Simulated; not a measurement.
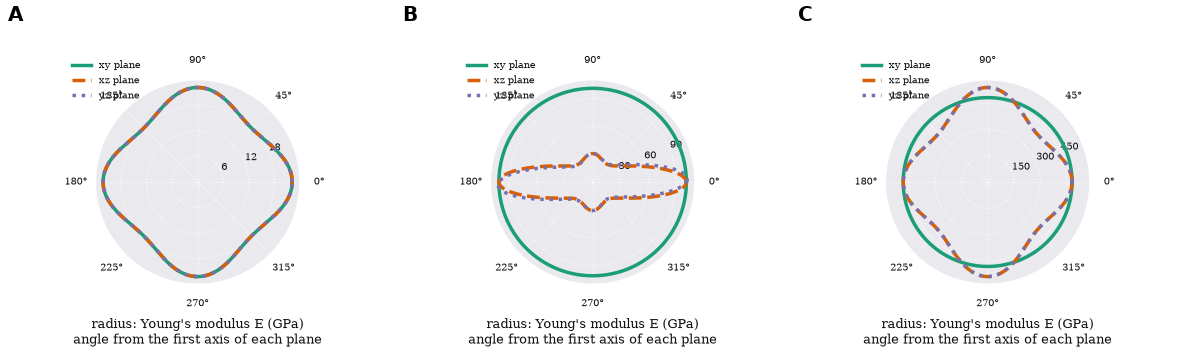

Each panel shows the Young's modulus as a function of direction in the xy, xz and yz planes for one of these solids: CsI, Pm-3m (No. 221), 47.6 Å³/atom; SiC, P6_3mc (No. 186), 10.3 Å³/atom; ZrSe₂, P-3m1 (No. 164), 25.8 Å³/atom.

How it was computed, with an electronic-structure code: plane-wave DFT, no spin polarisation; elastic constants in Voigt order on the axes of the given cell. Level: PBE.

> Which panel belongs to which solid?

A is CsI (E along x, y, z: 22.2, 22.2, 22.2 GPa); B is ZrSe₂ (E along x, y, z: 101, 101, 30.7 GPa); C is SiC (E along x, y, z: 483, 483, 541 GPa).

For SiC, limits of the calculation: cell stressed by over 3 GPa.

Run times: 3 timed runs behind this (PBE elastic-constant) took 4.6 to 67 s of wall time each, on 2 threads of various Arm Neoverse and Intel Xeon processors. Shared hosts; development build.
